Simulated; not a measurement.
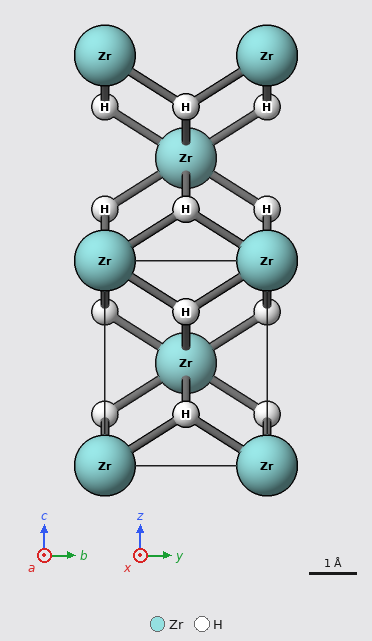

A scan of crystalline ZrH$_{2}$ (I4/mmm): the ratio of the cell's length along z to its lengths across, counted as 1 for the reference, is changed at fixed volume (a c/a path), with the atoms kept at their fractional coordinates. x, y and z are the Cartesian axes of the input. The picture shows the reference cell. Style: ball-and-stick. Shown: the conventional cell (2 times the calculation's cell), repeated 1 × 1 × 2 with one cell outlined, along the a axis. Lengths and directions refer to the drawn axes.

Method: DFT PBEsol, scalar-relativistic, plane waves, PAW. Set-up: plane-wave cutoff 420 eV; k-point mesh 22 × 22 × 22; occupations gaussian; smearing width 0.15 eV; no spin polarisation. Energies (free energies at the smearing named) are counted from the cell as listed in its source, which wasn't relaxed.

```
Zr H
1.0
    -1.76000    1.76000    2.22450
     1.76000   -1.76000    2.22450
     1.76000    1.76000   -2.22450
Zr H
1 2
Direct
  0.00000 0.00000 0.00000
  0.75000 0.25000 0.50000
  0.25000 0.75000 0.50000
```

> What energies does the calculation give (the relative ratio: 0.85, 0.92, 1.00, 1.10, 1.20)?

```
axial ratio over its reference value  energy change (meV/atom)
                                0.85                      34.7
                                0.92                       6.6
                                1.00                       0.0
                                1.10                       6.8
                                1.20                       3.7
```

Of the computed points the lowest is at the relative ratio 1.00, 0.0 meV/atom. A local maximum lies at 1.10 (6.8 meV/atom). The end points stand at 34.7 meV/atom (0.85) and 3.7 meV/atom (1.20). The unrelaxed reference is under a pressure of −3.6 GPa. The distortion keeps the space group I4/mmm. At the relative ratio 1.20 the cell of the drawing goes a 3.520 → 3.312 Å, b 3.520 → 3.312 Å, c 4.449 → 5.024 Å.

As a plot:

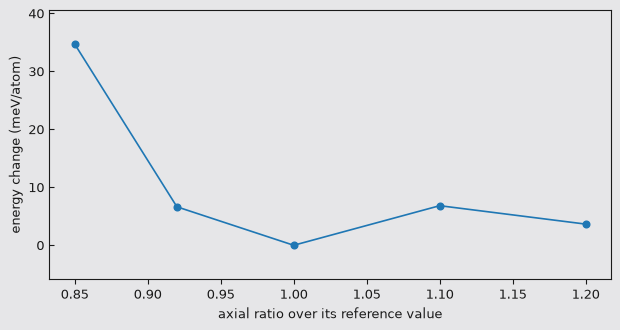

Run times: 5 of the runs behind this (PBEsol single point; inputs of 3 atoms) took 24 to 31 s of wall time each (median 31 s), on one thread (processor not recorded). The program was a development build.
